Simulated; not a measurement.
Read the following structure.

```
CELL_PARAMETERS angstrom
3.24347 0.00000 0.00000
0.00000 3.24347 0.00000
0.00000 0.00000 3.24347
ATOMIC_POSITIONS crystal
Hf 0.00000 0.00000 0.00000
Os 0.50000 0.50000 0.50000
```

Q: What does this file describe?

A: The structure is one of HfOs. The lattice is primitive cubic and the space group Pm-3m (No. 221). The structure is of the kind named caesium chloride (CsCl, B2) type. In the cell are 1 Hf, 1 Os, which makes 1 formula unit. Hf is linked to eight Os in a cubic arrangement at 2.81 Å. The neighbours of Os are eight Hf in a cubic arrangement at 2.81 Å. Some metal-metal contacts may not be counted. The bonds build a three-dimensional framework.

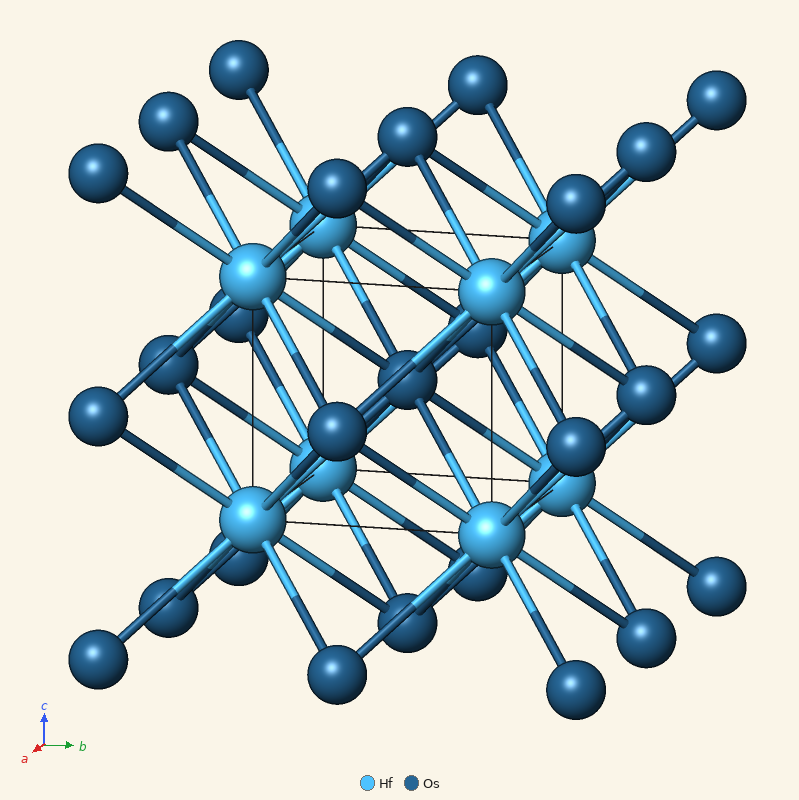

Ball-and-stick drawing of the structure, looking slightly off an axis. Atoms at the boundary of the conventional unit cell (the box) are drawn once for each face, edge or corner they touch. Atoms of adjacent cells appear where they bond to atoms in the box.

The model was built from a structure listed in the Materials Project. Earlier steps of the study may have refined or changed the cell and positions. It was run through an electronic-structure code as a DFT input.

At this level of theory the cell isn't at rest (stretched, at -10 GPa), so its distances can differ from those at equilibrium, the more so the softer the solid.

The run behind this (2 atoms in its input) took 46 s on one thread (processor not recorded). The program was a development build.
